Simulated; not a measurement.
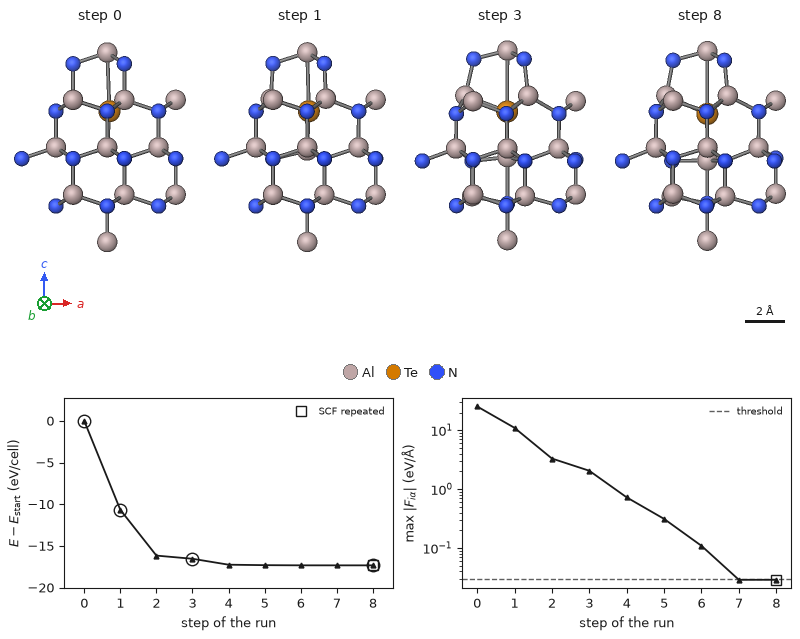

Frames of a relaxation of a defect cell of composition Al₁₆TeN₁₅, marked on the history of the run. The picture is a ball-and-stick view of the atoms within 5.0 Å of the atom that moves most (axes of the cell of the calculation (origin shifted)), seen along the b axis.

Computed with DFT, PBE, plane-wave PAW, default files, scalar-relativistic. Settings: plane-wave cutoff 420 eV; k-point mesh 4 × 4 × 2; occupations fermi dirac; smearing width 0.01 eV; collinear spin; atoms relaxed in a fixed cell; force threshold 0.03 eV/Å; at most 40 steps.

**What happens along the run?**

The largest move is that of an Al atom, 0.69 Å along −c. Largest moves by element: Al 0.69 Å, Te 0.19 Å, N 0.18 Å. The lattice vectors keep their values. Near-neighbour distances that change, for instance: Al–N 3.088 → 2.261 Å, Al–Al 3.113 → 2.495 Å, Al–Te 1.897 → 2.440 Å, Al–Te 1.816 → 2.358 Å. New bonds form, among them: Al–N (3.09 → 2.26 Å). Among the angles between lasting bonds that change: Al–N–Al 110.5° → 83.9°, Te–Al–N 111.9° → 90.9°, Te–Al–N 113.5° → 94.3°. The energy falls by 17.327 eV per cell of the calculation in 7 accepted moves (8 points after the start). The largest force component goes from 25 to 0.029 eV/Å. 1 step only repeated the SCF at the same geometry. From step 0 to 1: an Al atom moves most (0.19 Å), energy −10.669 eV per cell of the calculation. From step 1 to 3: an Al atom moves most (0.34 Å), energy −5.869 eV per cell of the calculation. From step 3 to 8: an Al atom moves most (0.17 Å), energy −0.788 eV per cell of the calculation.

Limits of the set-up: the periodic images lie only 6.2 Å apart, so the values are limited by the cell's size.

The run behind this (32 atoms in its input) took 5.5 min of wall time on 4 threads of Arm Neoverse V2, with a peak memory of 1.9 GiB. Launch command: `dft run input.yaml --threads 4 --pin off --max-ram 8192MiB --backend cpu --events-out ev --progress --plain --runs-dir out`. The host was shared, so the time is rough. The program was a development build.
